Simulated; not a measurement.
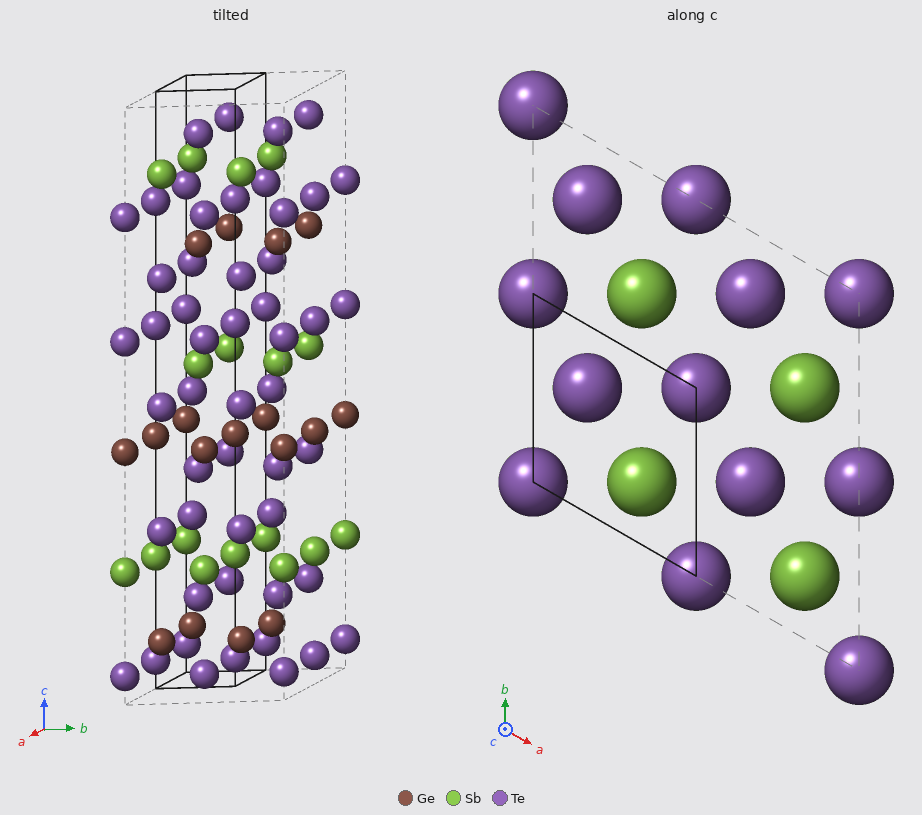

The crystal in a spheres-only representation, seen slightly off an axis and along the c axis. The conventional unit cell (solid box) is repeated to 2×2×1 cells. Cell: a = 4.155 Å, b = 4.155 Å, c = 31.702 Å, α = 90.00°, β = 90.00°, γ = 120.00°.

What is this?

Chemical formula GeSbTe₃. Space group P3m1 (No. 156), lattice primitive hexagonal. The cell has 15 atoms, namely 3 Ge, 3 Sb, 9 Te. Ge sits among six Te in a distorted octahedral arrangement at about 2.8 to 3.2 Å. The coordination shell of Sb holds six Te in a distorted octahedral arrangement at about 3.0 to 3.1 Å.

The structure comes from a structure listed in the Materials Project. The crystal was then opened or pressed together across a cut. It was the input of a calculation with the program.

The PBE single point behind this (15 atoms in its input) needed 1.9 min of wall time on 2 threads of Intel Xeon Platinum 8488C (Sapphire Rapids), with a peak memory of 2.2 GiB. The host was shared, so the time is rough. The program was a development build.
